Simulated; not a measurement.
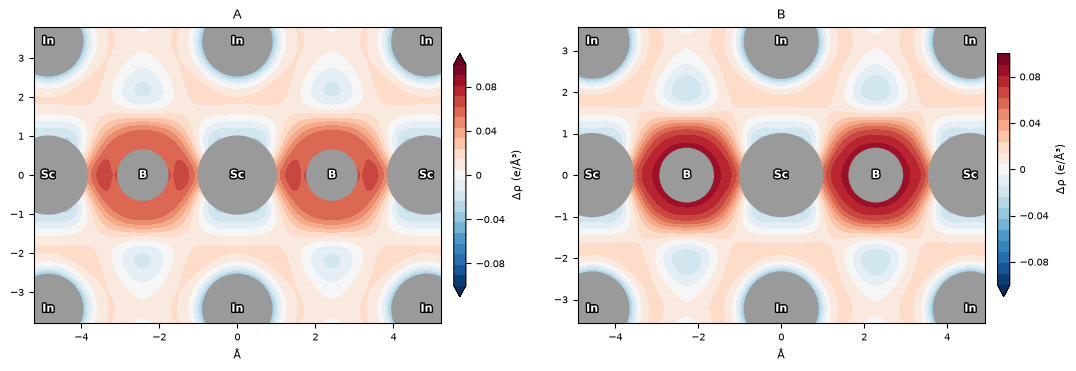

Sc3InB: deformation density on the (011) plane of the conventional cell at two volumes, with the same fractional coordinates and one colour scale. Grey discs cover the cores.

Space group Pm-3m.

All numbers below come from DFT PBE, scalar-relativistic, plane waves, PAW.

Q: How do the two volumes compare, and how does the bonding charge respond?

A: A is the larger cell: A has 120 % of the volume of B. From B to A, In–Sc goes from 3.22 to 3.43 Å, and Δρ at its midpoint from +0.013 to +0.011 e/Å³. The pressure is 7.6 GPa in B and −6.4 GPa in A. The rearranged charge is 0.22 e an atom in B and 0.22 e in A.

Run times: 31 s (base cell) and 30 s (scaled cell), on 2 threads of Arm Neoverse N1 (shared host).
